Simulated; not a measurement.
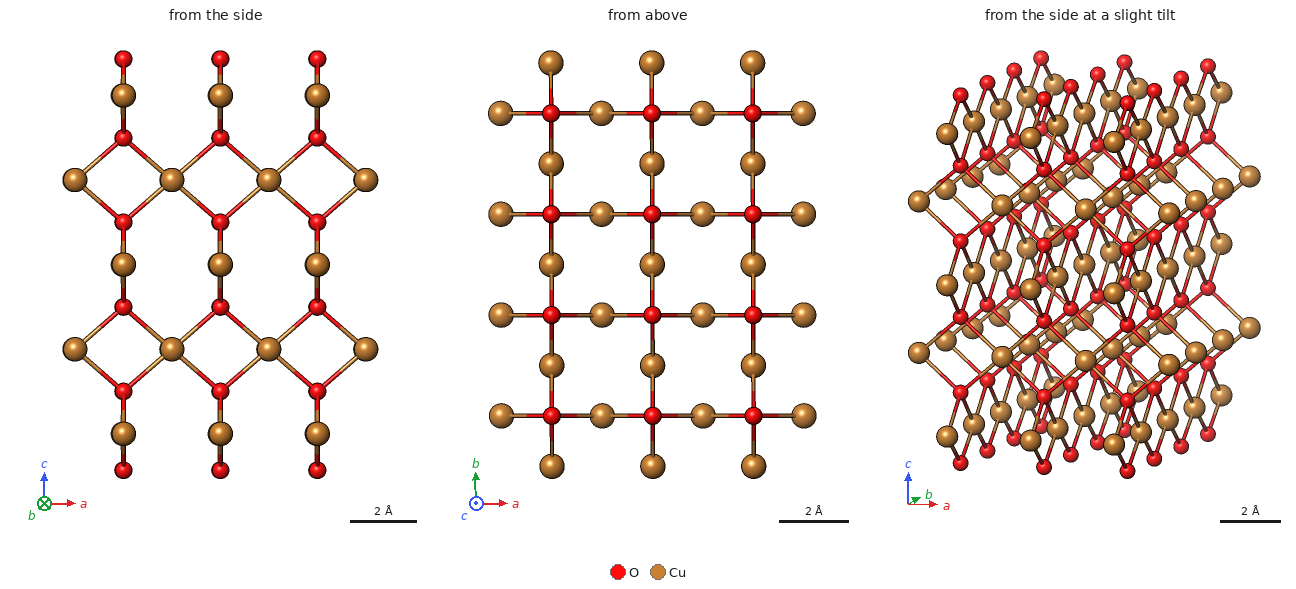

A ball-and-stick picture of a periodic slab, seen from the side, from above and from the side at a slight tilt. The surface normal points up in side views; the vacuum is left out. 3×4 cells are drawn in the plane, with atoms at the edges repeated.

The cell holds 5 Cu, 6 O. The slab was cut from bulk CuO (Cccm).

> What do the upper and lower surfaces expose?

The top face ends in O, the bottom face in O. The two faces are alike.

> Estimate the thickness.

About 13 Å from the lowest to the highest atom.

> What is the order of the atomic planes, starting from the top?

Eleven planes: O / Cu / O / Cu / O / Cu / O / Cu / O / Cu / O.

> What is the orientation of the surface?

(0 0 1).

The structure comes from a structure based on an entry of the Materials Project, from which, or from its relaxed cell, a slab was cut. The atoms were relaxed in a fixed cell with DFT PBE, scalar-relativistic, plane waves, PAW.

Run time: the PBE relaxation behind this (11 atoms in its input) took 8.3 min of wall time on 2 threads of Arm Neoverse V1, with a peak memory of 1.2 GiB. The host was shared, and the program was a development build.
